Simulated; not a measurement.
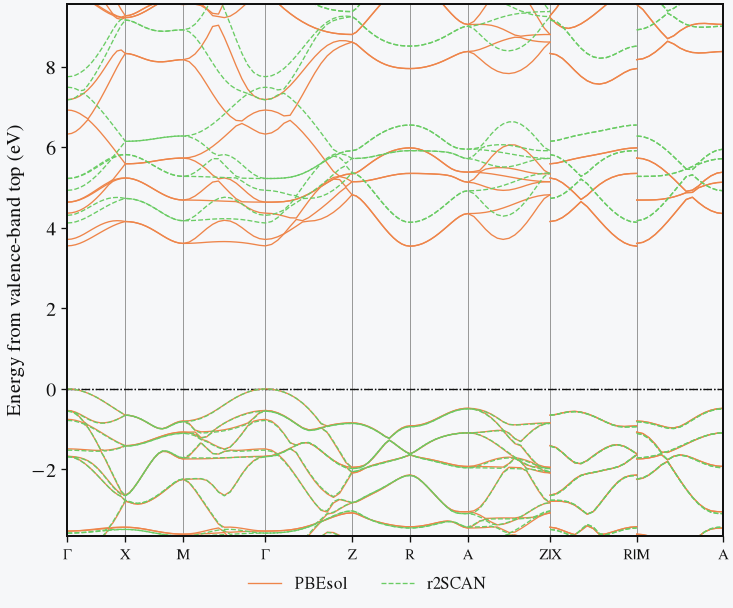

Band structures of rutile-type ZrO$_{2}$, space group P4_2/mnm (No. 136), 6 atoms in the cell (a = 4.868 Å, c = 3.259 Å (tetragonal axes)), by two methods on the same cell. Each is counted from its own valence-band top.

**What changes from one method to the other?**

PBEsol gives a gap of 3.54 eV along the path and r2SCAN gives a gap of 4.12 eV along the path. Over the top 3 filled bands the two differ by 0.01 eV on average.

Settings. PBEsol: built-in PAW, no spin polarisation, no spin-orbit coupling, 6×6×8 k mesh, 420 eV cutoff, Fermi-Dirac smearing of 0.05 eV. r2SCAN: built-in PAW, no spin polarisation, no spin-orbit coupling, 6×6×8 k mesh, 500 eV cutoff, Fermi-Dirac smearing of 0.05 eV.

The PAW data sets were made with another functional. LDA, GGA and most meta-GGA functionals understate gaps. The usual form of ZrO2 is monoclinic.

Wall times with 6 atoms in the input: PBEsol band structure, 10 s; r2SCAN band structure, 18 s. They ran on one thread of Intel Xeon at 2.3 GHz. The times give a sense of scale, and aren't a controlled comparison. The hosts were shared, so the times are rough. The program was a development build.
